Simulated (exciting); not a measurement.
# BeSe: what the fields show

The calculation's input:

```
<input>
  <title>BeSe</title>
  <structure speciespath="./" tshift="false">
    <crystal scale="1">
      <basevect>0.000000000000 4.790455725926 4.790455725926</basevect>
      <basevect>4.790455725926 0.000000000000 4.790455725926</basevect>
      <basevect>4.790455725926 4.790455725926 0.000000000000</basevect>
    </crystal>
    <species speciesfile="Se.xml" rmt="2">
      <atom coord="0.750000000000 0.750000000000 0.750000000000"/>
    </species>
    <species speciesfile="Be.xml" rmt="1.45">
      <atom coord="0.000000000000 0.000000000000 0.000000000000"/>
    </species>
  </structure>
  <groundstate do="fromscratch" ngridk="9 9 9" rgkmax="7" gmaxvr="14" lmaxapw="10" lmaxmat="10" lmaxvr="8" xctype="GGA_PBE" stype="Gaussian" swidth="0.00183747" nempty="10" ValenceRelativity="iora*" epsengy="1e-05" epspot="1e-05" maxscl="60" tforce="true" outputlevel="normal"/>
  <properties>
    <chargedensityplot>
      <plot3d>
        <box grid="18 18 18">
          <origin coord="0 0 0"/>
          <point coord="1 0 0"/>
          <point coord="0 1 0"/>
          <point coord="0 0 1"/>
        </box>
      </plot3d>
    </chargedensityplot>
    <elfplot>
      <plot3d>
        <box grid="18 18 18">
          <origin coord="0 0 0"/>
          <point coord="1 0 0"/>
          <point coord="0 1 0"/>
          <point coord="0 0 1"/>
        </box>
      </plot3d>
    </elfplot>
    <exccplot>
      <plot3d>
        <box grid="18 18 18">
          <origin coord="0 0 0"/>
          <point coord="1 0 0"/>
          <point coord="0 1 0"/>
          <point coord="0 0 1"/>
        </box>
      </plot3d>
    </exccplot>
  </properties>
</input>
```

Launched as:

```sh
OMP_NUM_THREADS=1 exciting_smp
```

Below, planes, directions and counts refer to the conventional cell (a = 5.07 Å, b = 5.07 Å, c = 5.07 Å, α = 90.00°, β = 90.00°, γ = 90.00°).

Space group F-43m.

Level of theory: exciting, Kohn-Sham DFT of a periodic cell, PBE, all-electron LAPW+lo, shipped species files.

The calculation treats all electrons.

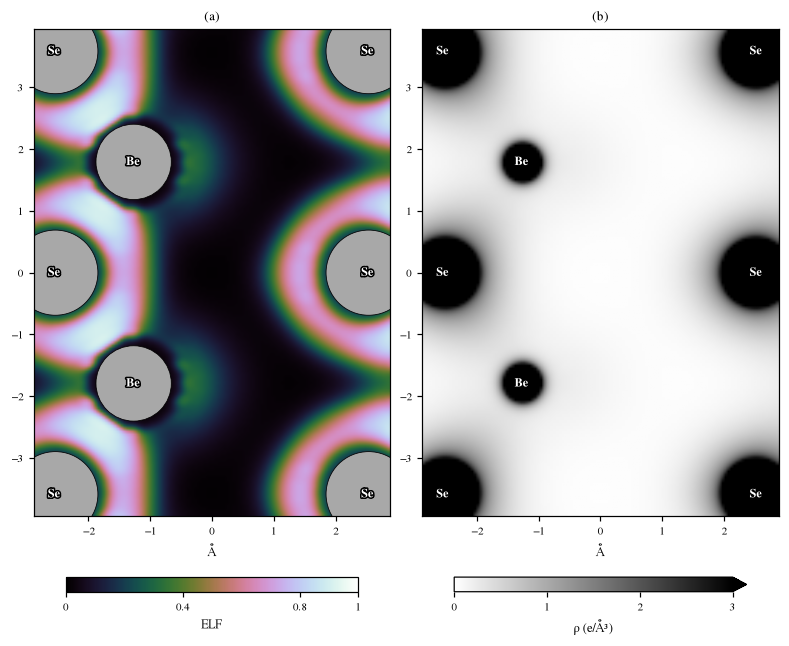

Figure 1. (a) ELF; (b) total electron density on the (101) plane of the conventional cell. Grey discs cover the atomic cores in the ELF map.

Q: Describe what can be read from this map.

A: Atoms in the plane: Se and Be.
Be–Se (2.20 Å): the density is about 0.63 e/Å³ at the midpoint; the ELF peaks at about 0.90 between the atoms: a shared but strongly polarised pair.
Between the atoms the lowest density in this plane is 0.02 e/Å³.

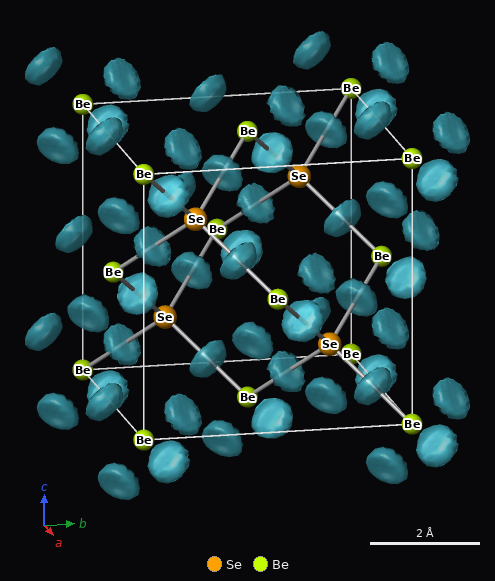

Figure 2. Isosurface of the ELF at 0.85 (cyan), seen slightly off an axis. Core shells and regions of very low density are left out. Sticks mark near contacts.

Q: What do the ELF domains correspond to?

A: At this value the surface marks out 16 regions between bonded Be–Se atoms (shared pairs), counted in one cell of 8 atoms. Regions shared between cells count once.

Q: Metal or insulator at this level of theory?

A: It is gapped, with a Kohn–Sham gap of 2.6 eV on the k-point mesh, an upper bound to the gap of this method.

Run time: the PBE single point behind this (2 atoms in its input) took 4.1 min on one thread of Arm Neoverse V2. The host was shared with other jobs.
